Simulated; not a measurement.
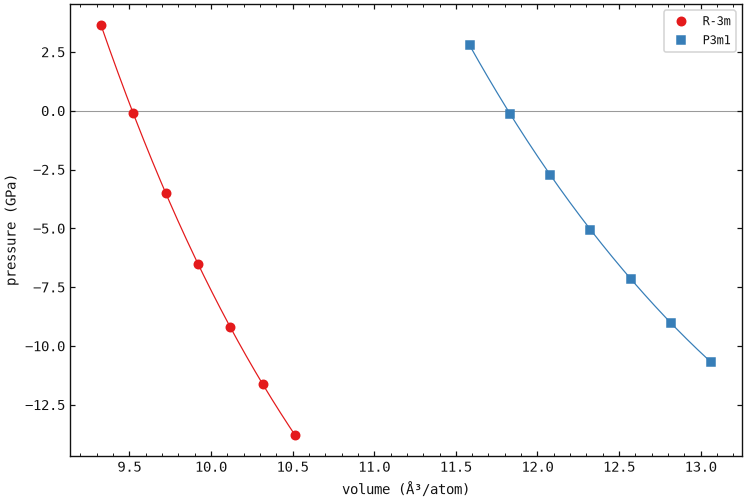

The figure shows the pressure against volume, with one curve for each structure, for MgZnO₂.

Method: all-electron LAPW DFT, no spin polarisation; energies at scaled volumes of the given cell, shape and fractions fixed, counted from the fit's minimum, third-order Birch-Murnaghan fit. Level: PBEsol.

```
       setting                                   value
   occupations                             Fermi–Dirac
smearing width                                 0.05 eV
    potentials  all electron LAPW, scalar relativistic
```

Settings that differ: R-3m: k mesh 10×10×10; P3m1: k mesh 9×9×5.

Tabulate the plotted points.

R-3m:
```json
{"volume (Å³/atom)": "9.33", "pressure (GPa)": "3.66"}
{"volume (Å³/atom)": "9.52", "pressure (GPa)": "-0.11"}
{"volume (Å³/atom)": "9.72", "pressure (GPa)": "-3.49"}
{"volume (Å³/atom)": "9.92", "pressure (GPa)": "-6.51"}
{"volume (Å³/atom)": "10.12", "pressure (GPa)": "-9.21"}
{"volume (Å³/atom)": "10.32", "pressure (GPa)": "-11.63"}
{"volume (Å³/atom)": "10.52", "pressure (GPa)": "-13.80"}
```

P3m1:
```json
{"volume (Å³/atom)": "11.58", "pressure (GPa)": "2.78"}
{"volume (Å³/atom)": "11.83", "pressure (GPa)": "-0.12"}
{"volume (Å³/atom)": "12.08", "pressure (GPa)": "-2.72"}
{"volume (Å³/atom)": "12.32", "pressure (GPa)": "-5.05"}
{"volume (Å³/atom)": "12.57", "pressure (GPa)": "-7.14"}
{"volume (Å³/atom)": "12.82", "pressure (GPa)": "-9.02"}
{"volume (Å³/atom)": "13.06", "pressure (GPa)": "-10.69"}
```

Keep in mind: the atomic fractions, and in a volume scan the shape, are frozen while scaling, which makes layered, chain and framework solids too stiff.

Of two timed runs behind this (PBEsol equation of state; inputs of 4 atoms), the shorter needed 2.4 min of wall time and the longer 3.5 min, on 2 threads of Arm Neoverse V1 or Intel Xeon Platinum 8488C (Sapphire Rapids). The hosts were shared, and the program was a development build.
